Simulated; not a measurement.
**Single-point calculation of Cu**

Cu (1 atom in the cell), computed with DFT LDA, scalar-relativistic, plane waves, PAW, no spin polarisation.

The structure derives from an entry of the Crystallography Open Database.

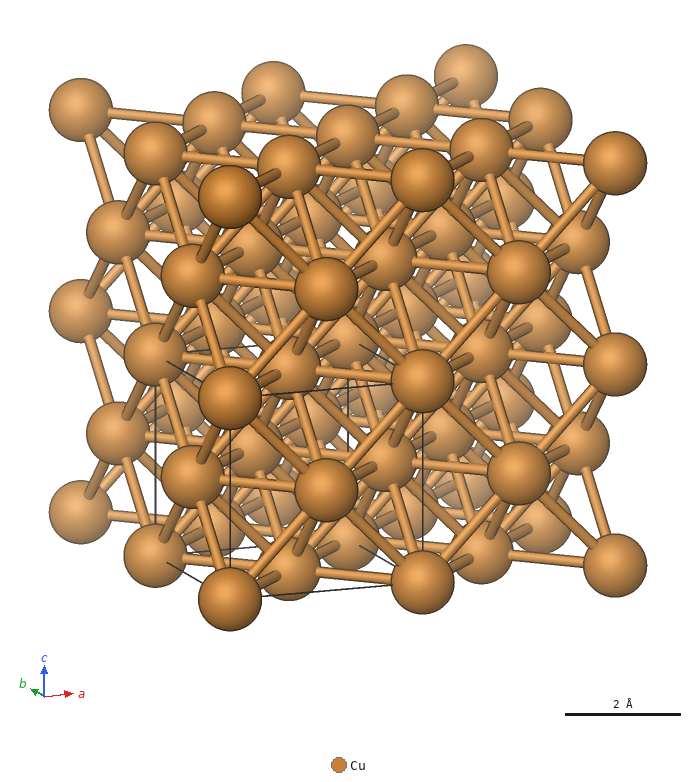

**Figure 1.** The structure as given in the input (ball-and-stick view of the cell 4 times as large as that of the calculation, set on its symmetry axes, repeated 2 × 2 × 2, seen slightly off an axis). Near neighbours in the crystal (not all of them lie inside the picture): Cu has 12 Cu at 2.56 Å.

**Summary**

- outcome: converged
- space group (tolerance 0.01 Å): Fm-3m (225)
- electrons treated: 19
- free energy: −6555.6514 eV
- Fermi energy: 16.261 eV
- gap on the k-point mesh: none (metallic)
- pressure: −11.69 GPa
- largest force (length of the vector): under 0.001 eV/Å
- hardware: 2 threads of Intel Xeon @ 2.10GHz (Emerald Rapids), 189 GiB of memory available, shared host
- wall time: 1.3 s (CPU time 1.1 s)
- peak memory: 0.28 GiB

**Remarks**

The cell is under a tension of 11.7 GPa at this level, so it is not at its volume of zero pressure.

**Input**
```yaml
crystal:
  lattice:
    - [0.0, 1.8075, 1.8075]
    - [1.8075, 0.0, 1.8075]
    - [1.8075, 1.8075, 0.0]
  atoms:
    - { symbol: Cu, position: [0.0, 0.0, 0.0] }
basis:
  ecutwfc: 420
kpoints:
  mp_grid: { grid: [8, 8, 8] }
hamiltonian:
  xc: lda
scf:
  occupations: { method: gaussian, width: 0.1 }
output:
  forces: true
  stress: true
  eigenvalues: true
```

Launch command:
```bash
dft run input.yaml --threads 2 --pin off --max-ram 5120MiB --backend cpu --events-out ev --progress --plain --runs-dir out
```

**What the program printed**
```
Engine: dft, x86_64-unknown-linux-gnu
Pseudopotentials: kind: paw
Pseudopotential: Cu, paw, valence charge 19, recommended cutoff 420 eV (normal), Cu.paw
Functional definition: SPW92
  exchange = slater_x
  correlation = pw_c
Crystal: 1 atoms, lattice volume = 11.810 Å³
Basis set: ecut = 420 eV, 259 PW (Γ)
Bands: 14, of which v1, the nominal top of the filled ones, is band 10 counted from 1 (9 counted from 0)
Symmetry: 48 space group operations
Space group: Fm-3m (ITA 225), of the structure as read, at distance tolerance 2.3e-5 Å
k-points: 29 of 512
Non-local potential: Cu, projectors of the file, l = 0: 3, l = 1: 2, l = 2: 3, l = 3: 1
PAW form: soft (Blöchl's): semilocal exchange-correlation on the pseudo side does not see the compensation charge
PAW frozen core: Cu, regenerated for the run's functional, and the local potential with it (the file was generated under x = pbe(κ = 0.804, μ = 0.2195149727645171), c = pbe(β = 0.06672455060314922))
PAW one-centre angular grid: Cu, 590 points (default); XC on 64 Gauss nodes
Initial density: superposition of atomic densities (neutral atoms: chi_scale 0, normalization atom), corrected by the library's trained network
Initial wavefunctions: pseudopotential atomic-orbital guess
Functional: x = slater, c = lda
SCF iter   1: F=—  HF=-6555.657970 eV  |F-HF|=—  |Δ(HF+E_count)|=         —  Δρ=2.21e-2  dr2=2.54e-2  ethr=1.77e-3  ⟨swp⟩=5.2  Hψ=2020  notcnv=0
preconditioner: auto → none  [insulator: Δε(μ)=0.234 eV  Ē_g=16.966 eV  σ=0.100 eV  W_gap=0.84  n_scr=0 (ndim 8)  ℏωp=35.8 eV  f_vac=0.000  D(μ)=0.66/eV (n_scr^D=8)  ε∞_Penn≈5.5]
SCF iter   2: F=—  HF=-6555.651432 eV  |F-HF|=—  |Δ(HF+E_count)|=   6.54e-3  Δρ=1.77e-3  dr2=2.88e-4  ethr=1.34e-4  ⟨swp⟩=2.8  Hψ=897  notcnv=0  defer=9
SCF iter   3: F=—  HF=-6555.651399 eV  |F-HF|=—  |Δ(HF+E_count)|=   3.37e-5  Δρ=1.37e-3  dr2=5.91e-5  ethr=1.52e-6  ⟨swp⟩=2.2  Hψ=604  notcnv=0  defer=9
SCF iter   4: F=—  HF=-6555.651432 eV  |F-HF|=—  |Δ(HF+E_count)|=   3.33e-5  Δρ=3.76e-5  dr2=9.37e-8  ethr=3.11e-7  ⟨swp⟩=1.1  Hψ=405  notcnv=0  defer=9
iter 5 did not close the SCF: its close was put off for the readings that it lacked (scf_convergence_deferred on its scf_iter line)
SCF iter   5: F=-6555.651432 eV  HF=-6555.651432 eV  |F-HF|=7.19e-11  |Δ(HF+E_count)|=   1.14e-7  Δρ=4.33e-6  dr2=7.06e-10  ethr=4.93e-10  ⟨swp⟩=2.2  Hψ=648  notcnv=0  defer=9
SCF iter   6: F=-6555.651432 eV  HF=-6555.651432 eV  |F-HF|=0.00e0  |Δ(HF+E_count)|=  1.07e-10  Δρ=2.75e-7  dr2=3.63e-12  ethr=3.72e-12  ⟨swp⟩=3.0  Hψ=1255  notcnv=0
SCF 1 converged in 6 iterations: F = -6555.651432 eV  dr2 = 3.63e-12
  greatest PAW one-centre occupation: 1.000 electrons in one spin orbital (limit 2), on the Cu atom at site 0 (counted from 0), in its partial waves of l = 0
```

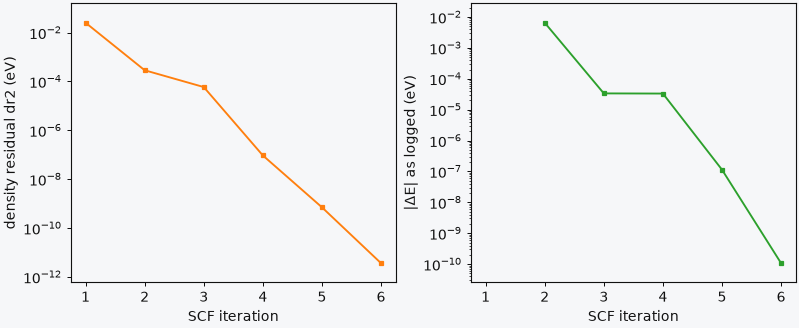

**Figure 2.** Convergence of the self-consistent field: density residual dr2 and size of the energy change against the SCF iteration. The residual falls at every step.

```
SCF converged after 6 iterations
Free energy (F): -6555.651432 eV
Harris-Foulkes:  -6555.651432 eV  (|F-HF|=0.00e0)
Internal energy: -6555.648320 eV  (E = F + TS)
E sigma→0 (E₀):  -6555.649876 eV
Entropy (-TS):   -0.003112 eV (-3.112 meV/atom)
Fermi energy:    16.261331 eV
--- Per-component energies (eV) ---
  E_band       = -363.727553
  E_kinetic    = 300.495414
  E_local      = -4053.106834  (includes V_loc(G=0)·N_el)
  E_nonlocal   = 394.134558
  E_hartree    = 1781.165828
  E_xc         = -89.101025
  E_vxc        = -115.557597  (∫ρ·V_xc dr)
  E_paw        = -1593.232446  (= ΣΔE_a)
  E_vpaw       = -452.024824  (= ΣTr[D̂ρ^β])
  E_aug_tail   = 0.000220  (compensation charges beyond the density's cutoff)
  E_ewald      = -3296.453696
  E_core_change = 0.449660  (= ΣΔE_core)
  E_smearing   = -0.003112  (= −TS)
  E_closure    = 0.000000  (closes the sum)
  Σ components = -6555.651432   (vs F -6555.651432, Δ=0.00e0)
--- Forces (eV/Å), atoms counted from 1 ---
  atom   1  Cu     0.00000000    -0.00000000    -0.00000000
  max |Σ_I F_I| component: 3.29e-32 eV/Å
--- Stress (GPa, compression-positive) ---
      -11.685505       0.000000       0.000000
        0.000000     -11.685505       0.000000
        0.000000       0.000000     -11.685505
  P = ⅓ Tr σ = -11.6855 GPa (-116.855 kbar)
--- Band table (eV; the first three rows and the last of 29) ---
  k-point 0: bands = ["-95.4008", "-53.1548", "-53.1548", "-53.1548", "6.9107", "13.2976", "13.2976", "13.2976", "14.1473", "14.1473", "39.0454", "41.3311", "41.3311", "41.3311"]
  k-point 1: bands = ["-95.3986", "-53.1710", "-53.1572", "-53.1572", "7.4751", "13.1867", "13.3931", "13.3931", "14.1178", "14.1178", "35.0770", "39.5903", "40.1480", "40.1480"]
  k-point 2: bands = ["-95.3935", "-53.2101", "-53.1631", "-53.1631", "9.0363", "13.0414", "13.4599", "13.4599", "14.2299", "14.2299", "28.7242", "38.9059", "38.9184", "38.9184"]
  k-point 28: bands = ["-95.3817", "-53.2285", "-53.2285", "-53.1977", "12.1857", "12.7842", "12.7842", "14.1040", "14.8671", "22.4975", "22.4975", "24.6902", "24.9537", "44.4847"]
```
